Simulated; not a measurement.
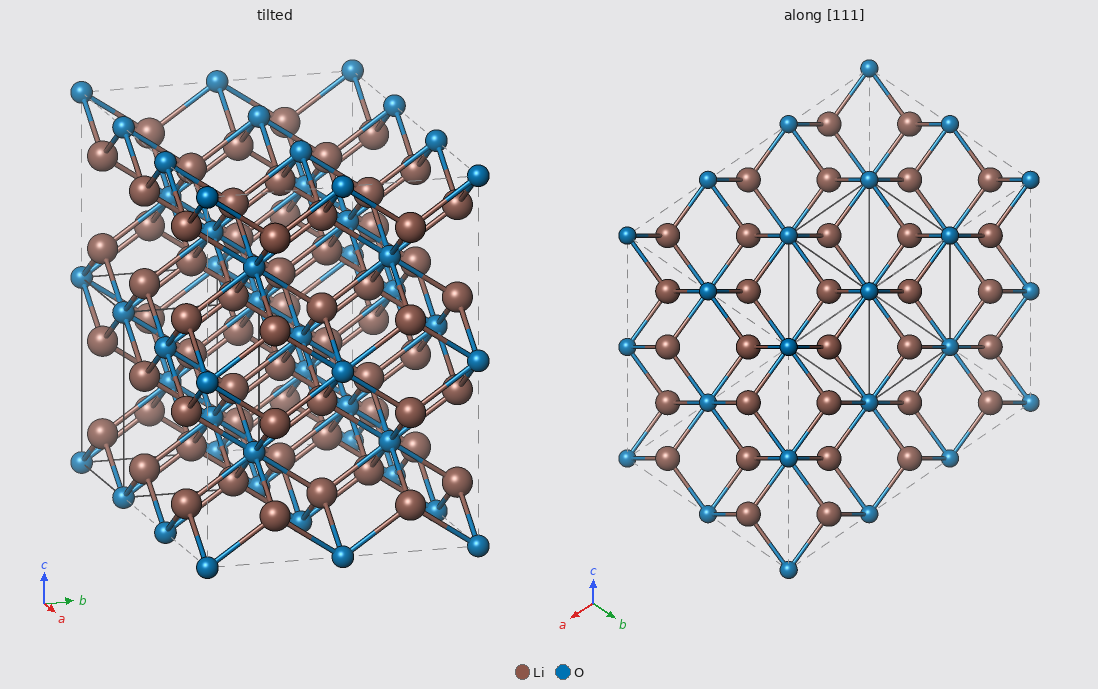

The figure gives a ball-and-stick picture of the atoms, viewed slightly off an axis and along [111]. A 3×2×2 array of cells is drawn; the conventional unit cell has the solid edges. Cell: a = 3.320 Å, b = 3.320 Å, c = 4.487 Å, α = 90.00°, β = 90.00°, γ = 90.00°.

Notes on the structure:

- It has the composition Li₂O.
- The symmetry is that of I4/mmm (No. 139), on a body-centred tetragonal lattice.
- Content of the cell: 4 Li, 2 O (Z = 2).
- Li bonds to four O in a tetrahedral arrangement at about 2.0 Å. Each O has eight Li in a cubic arrangement at about 2.0 Å.
- The bonds build a three-dimensional framework.

Provenance: a structure as deposited in the Crystallography Open Database. The cell was then strained or its atoms displaced on purpose. It was the input of a calculation with the program.

Timing: the PBE single point behind this (3 atoms in its input) needed 1.2 s of wall time on one thread (processor not recorded). The program was a development build.
